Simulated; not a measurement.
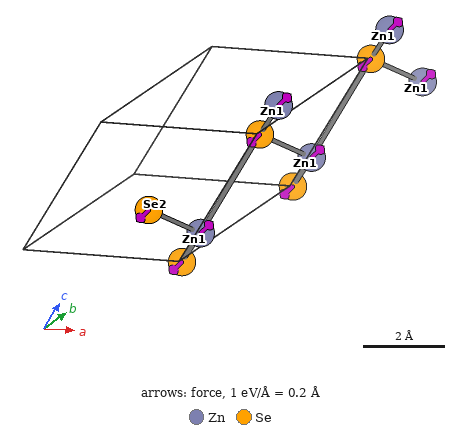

Starting geometry of a crystal of ZnSe (set up in P1) with the computed forces as purple arrows. A ball-and-stick model of the cell of the calculation, reduced to other axes, repeated 1 × 2 × 1 with one cell outlined, seen from a free direction. Lengths and directions refer to the drawn axes.

Case: all atoms moved at random, sigma 0.4 Å for each component; relaxed back.

Level of theory: DFT PBEsol, scalar-relativistic, plane waves, PAW. (plane-wave cutoff 420 eV; k-point mesh 8 × 8 × 8; occupations gaussian; smearing width 0.05 eV; no spin polarisation; cell and atoms relaxed; force threshold 0.01 eV/Å; at most 80 steps)

### What follows when this structure is relaxed?

It isn't relaxed: the largest force vector, on Zn atoms, is 3.65 eV/Å. The final displacements follow the starting forces only in part (cosine between the two patterns 0.69). Over 14 accepted moves (18 points after the start) the energy falls by 1.281 eV per cell of the calculation. Largest force component: 3.5 eV/Å at the start, 0.00062 eV/Å at the end. Pressure: 8.97 GPa at the start and 0.02 GPa at the end. The line search rejected the trial step at point 8 of the run, counted from 0. At 3 points the geometry stayed and the basis and grid were re-selected for the new cell (energy shift of 49.9 meV per cell of the calculation at most each time). The largest moves relative to the cell, 0.14 Å, are those of Zn1 and Se2. Zn1 goes along [1 −1 0]. Largest moves by element: Zn 0.14 Å, Se 0.14 Å. The drawn cell changes at constant volume: a 3.983 → 5.633 Å (+41.4 %), b = c unchanged at 3.983 Å, β 60.0° → 45.0°, γ 60.0° → 45.0°. Among the contacts that change: Zn1–Se2 3.212 → 2.439 Å, Zn1–Se2 (another image) 2.875 → 2.439 Å, Zn1–Se2 (another image) 2.065 → 2.439 Å, Zn1–Se2 (another image) 2.280 → 2.439 Å. New near contacts form: Zn1–Se2 (3.21 → 2.44 Å). Among the angles between lasting bonds that change: Se2–Zn1–Se2 132.9° → 109.5°, Zn1–Se2–Zn1 132.9° → 109.5°, Se2–Zn1–Se2 100.6° → 109.5°. The space group (tolerance 0.01 Å) goes from P1 (No. 1) to F-43m (No. 216). Cost: 3.7 min on 1 thread of Intel(R) Xeon(R) 6975P-C (Granite Rapids), with other jobs on the host, peak memory 0.56 GiB.
